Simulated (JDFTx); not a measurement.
# A series of single points on Bi

System: Bi (Im-3m, 1 atom in the cell).
Method: Kohn-Sham DFT of a periodic cell, PBEsol, PseudoDojo-SR-PBEsol-0.4.1-standard, no spin polarisation (JDFTx 1.7.0 (patched build)).

The 7 runs differ only in the geometry, by an even scaling of the cell at fixed fractional positions. The structure derives from a Materials Project entry.

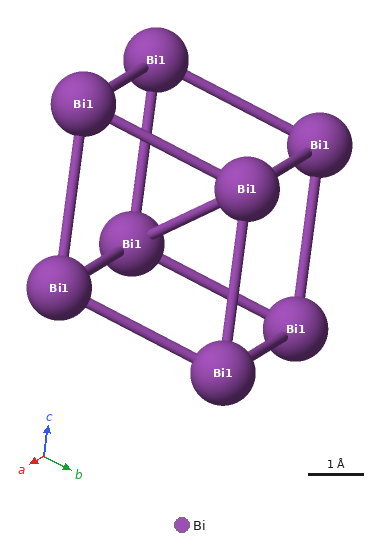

Figure 1. The structure of run 4 (ball-and-stick view of the cell of the calculation, seen slightly off an axis; atoms are numbered from 1 in the order of the input). An atom can appear more than once, as a periodic image.

**Input of run 4**
```
lattice \
   -3.7443610401     3.7443610401     3.7443610401 \
    3.7443610401    -3.7443610401     3.7443610401 \
    3.7443610401     3.7443610401    -3.7443610401
coords-type Lattice
ion Bi     0.0000000000     0.0000000000     0.0000000000 1

ion-species pseudo/Bi.upf
elec-cutoff 33
elec-ex-corr gga-PBEsol
kpoint-folding 9 9 9
elec-smearing Fermi 0.0018374661
elec-n-bands 13
electronic-SCF nIterations 100 energyDiffThreshold 1e-09
electronic-minimize nIterations 30 energyDiffThreshold 1e-7
forces-output-coords Cartesian

dump-name run.$VAR
dump End Ecomponents EigStats BandEigs Kpoints Forces Stress
```

Command:
```bash
jdftx -c 1 -i Bi.in -o Bi.out
```

Run 6 differs from it as follows:
```diff
-   -3.7443610401     3.7443610401     3.7443610401 \
-    3.7443610401    -3.7443610401     3.7443610401 \
-    3.7443610401     3.7443610401    -3.7443610401
+   -3.7936345990     3.7936345990     3.7936345990 \
+    3.7936345990    -3.7936345990     3.7936345990 \
+    3.7936345990     3.7936345990    -3.7936345990
```

**Results, with one run withheld**

| run | volume per atom (Å³) | free energy per atom, from the lowest run given (meV) | pressure (GPa) |
| --- | --- | --- | --- |
| 1 | 29.250 | 4.31 | 1.74 |
| 2 | 29.872 | 0.00 | 0.39 |
| 3 | 30.495 | 0.72 | −0.84 |
| 4 | 31.117 | 5.96 | −1.94 |
| 5 | 31.739 | 15.25 | −2.92 |
| 6 | 32.362 | ? | ? |
| 7 | 32.984 | 44.09 | −4.53 |

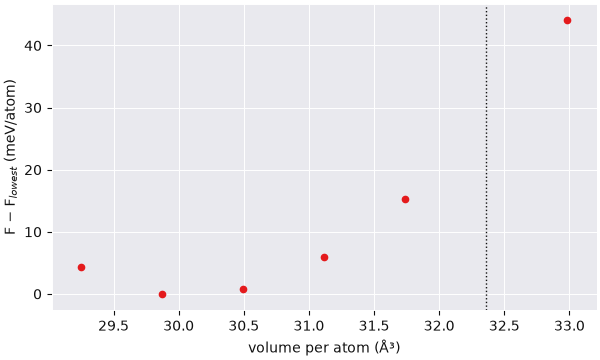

Figure 2. Free energy per atom of the runs given; the dotted line marks run 6.

Fit the runs given and predict run 6.

A cubic polynomial in V^(−2/3) (the Birch–Murnaghan form), fitted to the 6 runs given, misses them by at most 0.02 meV per atom. With x = V^(−2/3) − 0.10162 Å⁻², it reads F = 3.3812 − 4177.2 x + 1.1772e+06 x² + 3.7936e+06 x³ (meV per atom). At run 6 it gives 28.09 meV per atom, and the run itself gives 28.09. The slope of the fit gives a pressure −dF/dV of −3.73 GPa there, and the run prints −3.78 GPa. The two needn't agree exactly: the fit is approximate, and the printed stress is taken on a finite basis. The fit has its minimum at 30.085 Å³ per atom, where V d²F/dV² gives 60.6 GPa: the bulk modulus at this level, since symmetry fixes the shape and the positions.

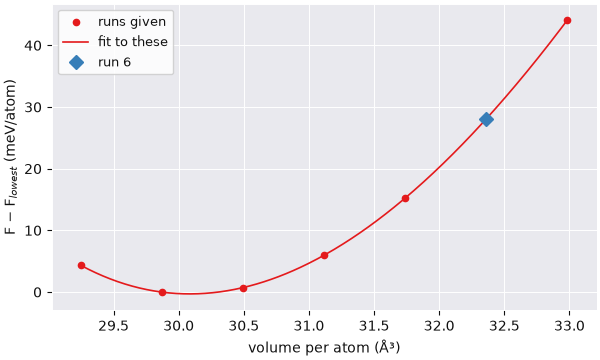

Figure 3. The fit and the withheld run.

**Some lines of the output (run 6)**
```
[...]
unit cell volume = 218.387
     Etot =      -71.3604488014910316
        F =      -71.3606234402971040
	HOMO-LUMO gap: +0.011703
	Optical gap  : +0.031769 at state 28 ( [ +0.222222 +0.444444 -0.444444 ] spin 0 )
```

Notes: Spin–orbit coupling is left out, which matters for Bi.

Run times: 7 timed runs behind this (PBEsol equation of state) needed 22 to 26 s of wall time each (median 22 s), on one thread of Arm Neoverse V2. The hosts were shared with other jobs, which can slow a run.
